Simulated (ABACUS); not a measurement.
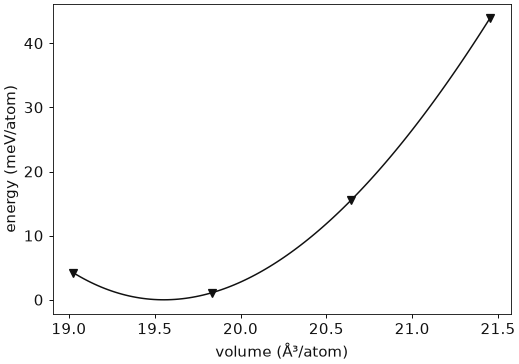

The plot gives the computed energy against volume.

Calculation (ABACUS 3.10.1): DFT in plane waves or numerical atomic orbitals with pseudopotentials, no spin polarisation; energies at scaled volumes of the given cell, shape and fractions fixed, counted from the fit's minimum, third-order Birch-Murnaghan fit. Level: LDA-PW92.

> For which of these solids was it computed?
A. GaP, F-43m (No. 216)
B. Mo, Im-3m (No. 229)
C. Bi, Im-3m (No. 229)

A, GaP: energy from 1.13 meV/atom to 43.99 meV/atom, V0 19.55 Å³/atom, B0 90.4 GPa. The others give: Bi, energy from 2.53 meV/atom to 53.29 meV/atom, V0 29.86 Å³/atom, B0 62.7 GPa; Mo, energy from 1 meV/atom to 159 meV/atom, V0 15.05 Å³/atom, B0 291 GPa.

For Bi, limits of the calculation: spin-orbit coupling left out, heavy elements.

Cost: 14 of the runs behind this (LDA-PW92 equation of state) needed 2 to 16 s of wall time each (median 4.1 s), on 4 MPI ranks of Intel Xeon 6975P-C (Granite Rapids) or Intel Xeon Platinum 8488C (Sapphire Rapids). The hosts were shared with other jobs, which can slow a run.
